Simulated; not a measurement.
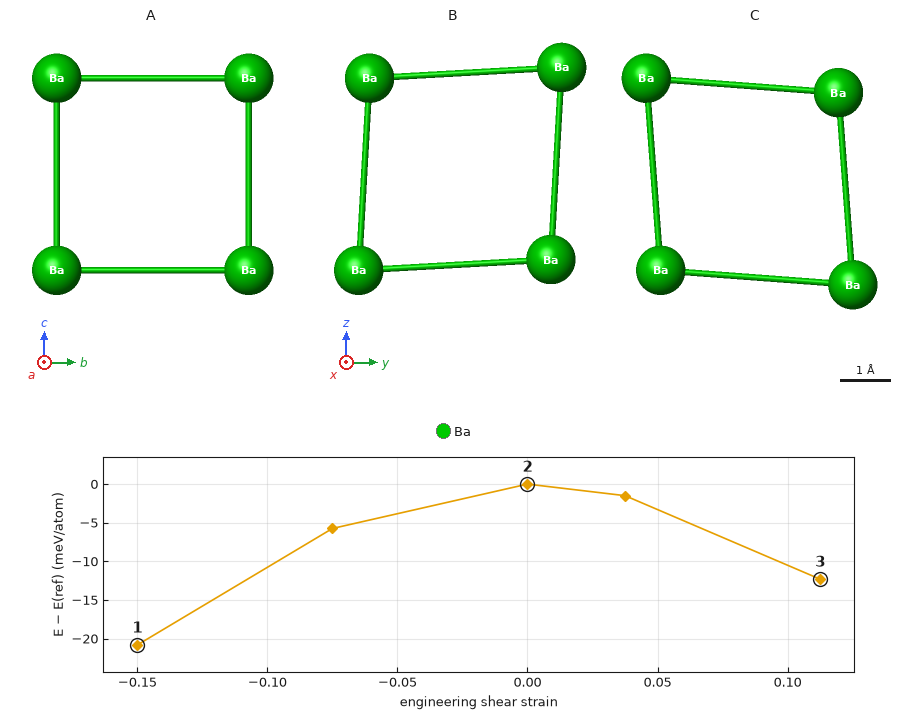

A scan of a crystal of Ba (Pm-3m): the cell is strained in shear in the yz plane, with the atoms kept at their fractional coordinates. x, y and z are the Cartesian axes of the input. The frames are shuffled; the numbered points of the plot belong to them. A ball-and-stick model of the cell of the calculation, seen along the a axis.

Computed with DFT PBEsol, scalar-relativistic, plane waves, PAW. Settings: plane-wave cutoff 420 eV; k-point mesh 12 × 12 × 12; occupations gaussian; smearing width 0.15 eV; no spin polarisation. Energies (free energies at the smearing named) are counted from the cell as listed in its source, which wasn't relaxed.

### Which frame belongs to which numbered point?

Point 1 is frame C (the strain −0.15, −20.8 meV/atom); 2 is frame A (the strain 0.00, 0.0 meV/atom); 3 is frame B (the strain 0.1125, −12.3 meV/atom). The lowest computed point lies at the strain −0.15 (−20.8 meV/atom). A local maximum lies at 0.00 (0.0 meV/atom). The energy is still falling at the end of the range, so the minimum along this coordinate lies there or beyond. The distortion takes the space group from Pm-3m to Cmmm. At the strain −0.15 the cell of the drawing goes b 3.918 → 3.929 Å, c 3.918 → 3.929 Å, α 90.0° → 98.6°.

Run times: 4 of the runs behind this (PBEsol single point) took 1.8 to 5.9 s of wall time each, on one thread (processor not recorded). The program was a development build.
